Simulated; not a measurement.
## Electronic structure of BaOsO3 in real space

Input

```
crystal:
  lattice:
    - [4.06423, 0.0, 0.0]
    - [0.0, 4.06423, 0.0]
    - [0.0, 0.0, 8.12846]
  atoms:
    - { symbol: Ba, position: [0.0, 0.0, 0.0] }
    - { symbol: Os, position: [0.5, 0.5, 0.25], spin: 1.0 }
    - { symbol: O, position: [0.0, 0.5, 0.25] }
    - { symbol: O, position: [0.5, 0.0, 0.25] }
    - { symbol: O, position: [0.5, 0.5, 0.0] }
    - { symbol: Ba, position: [0.0, 0.0, 0.5] }
    - { symbol: Os, position: [0.5, 0.5, 0.75], spin: -1.0 }
    - { symbol: O, position: [0.0, 0.5, 0.75] }
    - { symbol: O, position: [0.5, 0.0, 0.75] }
    - { symbol: O, position: [0.5, 0.5, 0.5] }
basis:
  ecutwfc: 420
kpoints:
  mp_grid: { grid: [10, 10, 5] }
hamiltonian:
  xc: pbe
scf:
  occupations: { method: gaussian, width: 0.1 }
  lower_state_search: "off"
output:
  forces: true
  stress: true
  eigenvalues: true
  populations: true
  write_density: true
  write_potential: true
  elf: true
  volumetric_format: npy
magnetization:
  spin_polarized: true
relax:
  adjacent_minimum: "off"
  f_tol: 0.01
  max_steps: 60
  cell: { stress_tol: 0.05 }
```

Launched as:

```sh
dft run input.yaml --threads 1 --pin off --max-ram 2560MiB --backend cpu --events-out ev --progress --plain --runs-dir out
```

The fields are those of the run's last geometry, not of the input's.

Space group Pm-3m; a structure from a database of computed crystals, not necessarily the ambient phase; spin-polarised.

Level of theory: DFT PBE, scalar-relativistic, plane waves, PAW.

In a PAW calculation such maps are meaningful between the atoms, not at the nuclei.

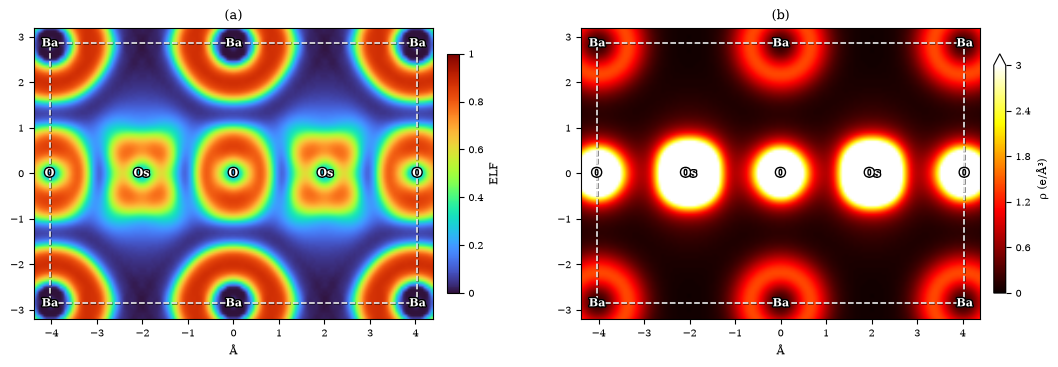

Figure 1. (a) electron localisation function; (b) valence pseudo-density on the (110) plane of the calculation cell.

**Describe what can be read from this map.**

- Atoms in the plane: Ba, Os and O.
- Os–O (2.02 Å): the density is about 0.76 e/Å³ at the midpoint; the ELF peaks at about 0.80 in the valence shell of O, 0.6 Å from its nucleus, and is about 0.15 at the midpoint (no localised pair shows between them).
- Ba–O (2.86 Å): the density is about 0.18 e/Å³ at the midpoint; the ELF is about 0.10 at the midpoint (no localised pair shows between them).
- Between the atoms the lowest density in this plane is 0.03 e/Å³.
- The features right at Ba and Os lie inside the PAW spheres, where the map follows smoothed inner orbitals and isn't to be read closely.

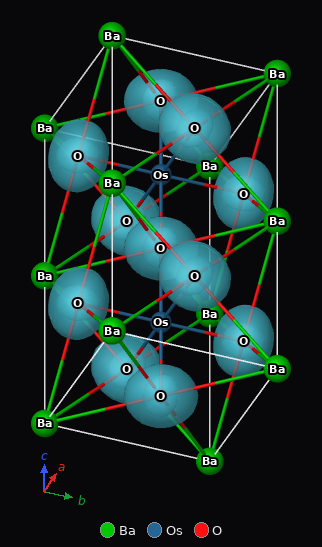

Figure 2. Isosurface of the electron localisation function at 0.75 (cyan), seen at an oblique angle. Only the valence region is drawn (cores and ρ < 0.01 e/Å³ removed). Sticks mark near contacts.

**Identify the bonds, lone pairs and shells in this picture.**

The ELF exceeds this value in six regions wrapped around O (the valence shell of each), counted in one cell of 10 atoms. Regions shared between cells count once.

**Does the calculation give a band gap?**

It has no gap at the Fermi level in this calculation; for some compounds with open d or f shells that is a failure of the functional, or of the magnetic order tried, and not a property.

Time and hardware: the PBE cell relaxation behind this (10 atoms in its input) took 5 min of wall time on one thread of Intel Xeon at 2.6 GHz (Ice Lake), with a peak memory of 0.88 GiB. The host was shared, and the program was a development build.
